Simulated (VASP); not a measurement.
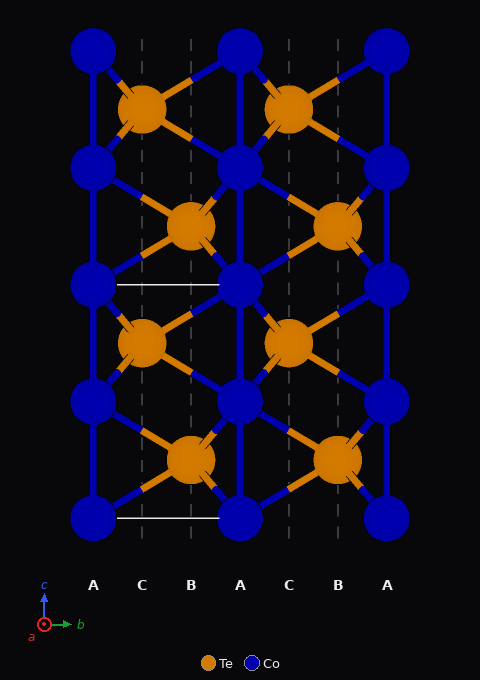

Projection along an edge of the hexagonal mesh, stacking direction c upwards. The dashed lines mark the three columns A (0, 0), B (1/3, 2/3) and C (2/3, 1/3). The sequence starts with the first layer at or above the cell's origin.

CoTe (space group P6_3/mmc, No. 194): an entry of the Crystallography Open Database, as set up for an electronic-structure calculation.

**Read off the stacking sequence over one period.**

Co(A) – Te(B) – Co(A) – Te(C) (four layers in 5.36 Å).

**How are the Te layers alone stacked?**

Te layers alone: BC, the hexagonal close-packed type.

**Which positions between or in the Te layers do the other atoms fill?**

Co: two octahedral sites, counted in one hexagonal cell.

Run time: the PBE single point behind this (4 atoms in its input) took 2.1 min of wall time on one MPI rank of Intel Xeon Platinum 8559C (Emerald Rapids). Command: `mpirun -np 1 vasp_std > vasp.out`. The host was shared, so the time is rough.
